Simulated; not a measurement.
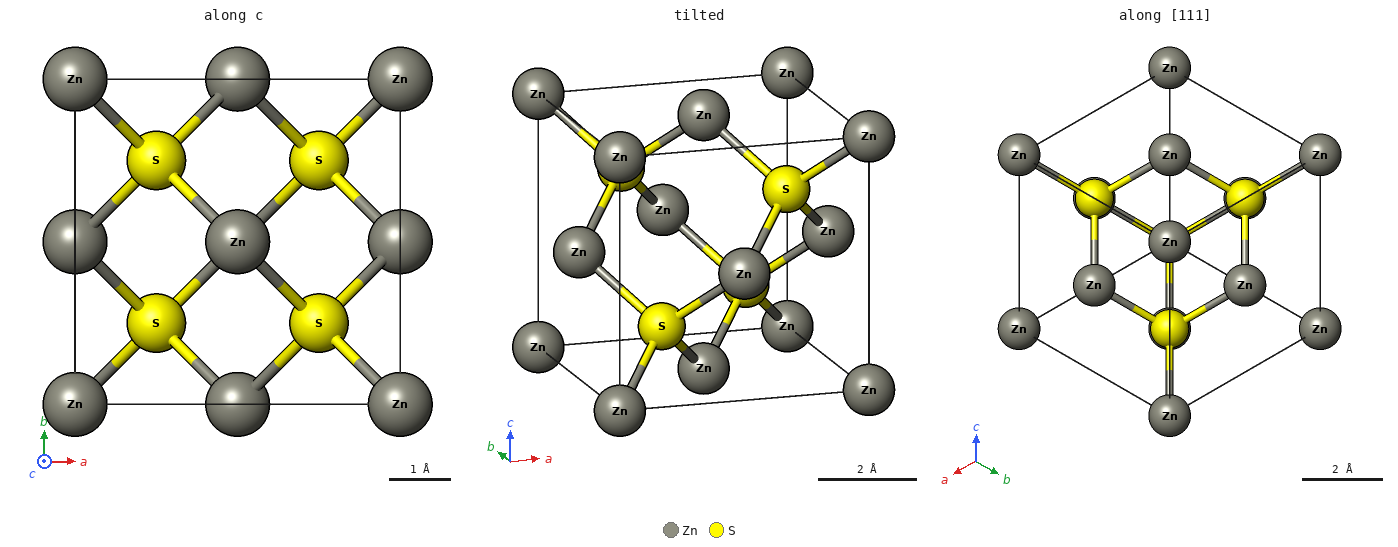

A ball-and-stick picture of a crystal structure, seen along the c axis, slightly off an axis and along [111]. Lines trace the edges of the conventional unit cell.

Lattice: a = 5.36 Å, b = 5.36 Å, c = 5.36 Å, α = 90.00°, β = 90.00°, γ = 90.00°.

**Formula?**

ZnS. The cell holds 4 Zn, 4 S, counting shared atoms by their share.

**What is the Bravais lattice?**

Face-centred cubic.

**Which of the 230 space groups is it?**

F-43m (No. 216), with Zn on 4a and S on 4c.

**What does the coordination shell of S look like?**

Four Zn in a tetrahedral arrangement at about 2.3 Å.

**What extended units do the bonds make?**

The bonds build a three-dimensional framework.

Origin of the cell: a structure as deposited in the Crystallography Open Database. Earlier steps of the study may have refined or changed the cell and positions. It was the input of a calculation with the program.

Timing: the PBEsol phonon run behind this needed 81 s (wall time) on one thread of AMD EPYC 7R43 (Zen 3), with a peak memory of 0.66 GiB. The host was shared, so the time is rough. The program was a development build.
